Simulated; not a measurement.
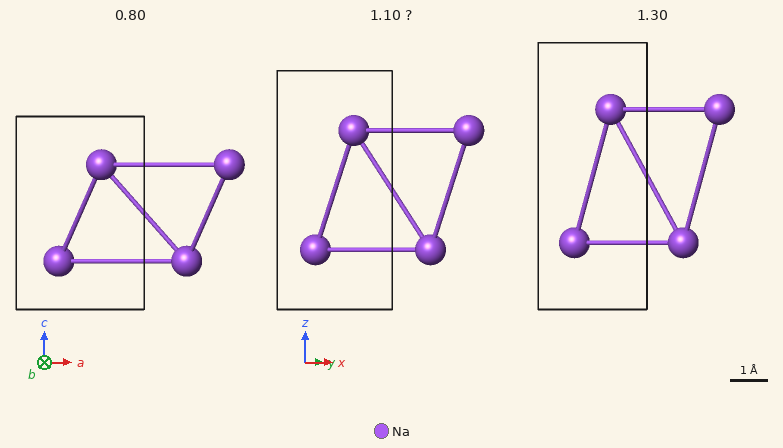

A crystal of Na (P6_3/mmc): the ratio of the cell's length along z to its lengths across, counted as 1 for the reference, is changed at fixed volume (a c/a path), with the atoms kept at their fractional coordinates. x, y and z are the Cartesian axes of the input. A ball-and-stick model of the cell of the calculation, repeated 2 × 2 × 1 with one cell outlined, seen along the b axis.

Theory: DFT PBEsol, scalar-relativistic, plane waves, PAW. (plane-wave cutoff 420 eV; k-point mesh 18 × 18 × 10; occupations gaussian; smearing width 0.15 eV; no spin polarisation). Energies (free energies at the smearing named) are counted from the cell as listed in its source, which wasn't relaxed.

| axial ratio over its reference value | energy change (meV/atom) |
| --- | --- |
| 0.80 | 32.8 |
| 0.85 | 19.4 |
| 0.92 | 5.8 |
| 0.96 | 1.4 |
| 1.00 | 0.0 |
| 1.05 | 2.1 |
| 1.10 | ? |
| 1.20 | 34.5 |
| 1.30 | 72.5 |

Q: Fill in the missing row.

A: A straight line between the two neighbours gives 12.9 meV/atom. A cubic through the four nearest rows (1.00, 1.05, 1.20, 1.30) gives, with Lagrange weights, (−0.3333)(0.0) + (1.0667)(2.1) + (0.3333)(34.5) + (−0.0667)(72.5) = 8.9 meV/atom. The calculation gives 8.6 meV/atom, so the cubic is 0.3 meV/atom too high and the straight line 4.3 meV/atom too high, as the curve bends upwards here.

The whole profile:

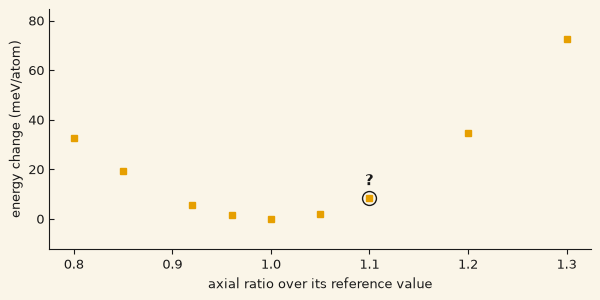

Run times: 9 of the runs behind this (PBEsol single point; inputs of 2 atoms) needed 8.4 to 12 s of wall time each (median 9.5 s), on one thread of Arm Neoverse V1. Launch command: `dft run input.yaml --threads 1 --pin off --max-ram 2560MiB --backend cpu --events-out ev --progress --plain --runs-dir out`. The hosts were shared, so the times are rough. The program was a development build.
